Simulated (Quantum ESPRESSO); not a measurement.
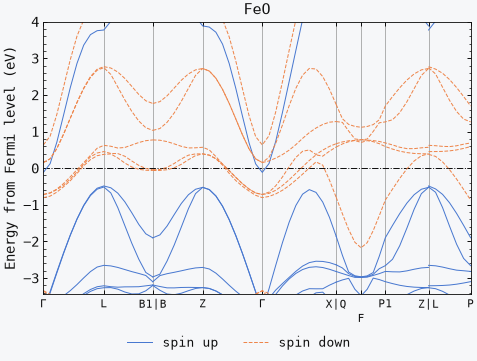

Band structure. Energies are counted from the Fermi level.

Calculation on FeO, space group R-3m, 2 atoms in the primitive cell; a = 3.035 Å, c = 7.547 Å (hexagonal axes).

Computed with Quantum ESPRESSO 7.5: PBEsol, PseudoDojo 0.4.1 SR PBEsol standard, collinear spin, ferromagnetic start, no spin-orbit coupling, 8×8×8 k mesh, 1225 eV cutoff, Fermi-Dirac smearing of 0.05 eV.

**Metal, semiconductor or insulator?**

A metal: 1 spin-up and 3 spin-down bands cross the Fermi level along this path.

**On which lines of the path do bands cross the Fermi level?**

Bands cross the Fermi level on Γ–L, L–B1, B–Z, Z–Γ, Γ–X, P1–Z and L–P, and not on Q–F and F–P1.

The run ends ferromagnetic, with 4.00 μB a cell. The k mesh is coarse. A cell with one magnetic atom can't hold antiferromagnetic order, which such compounds often take. Semilocal functionals often make such compounds metallic where correlation or magnetic order opens a gap, which also shifts bond lengths. The cell is at −9 GPa in this functional. The cell was derived from a database entry in an earlier step, so it needn't be the measured one. Bands are joined in order of energy, so crossings between the computed points show as kinks or gaps. In reduced coordinates of the cell that was run, L is (0.5, 0, 0), B1 is (0.5, 0.248, −0.248), B is (0.752, 0.5, 0.248), Z is (0.5, 0.5, 0.5), X is (0.374, 0, −0.374), Q is (0.626, 0.374, 0), F is (0.5, 0.5, 0), P1 is (0.626, 0.626, 0.248) and P is (0.752, 0.374, 0.374).

Timing: the Quantum ESPRESSO run behind this (2 atoms in its input) took 7.2 min of wall time on one thread of Arm Neoverse V2. The host was shared, so the time is rough.
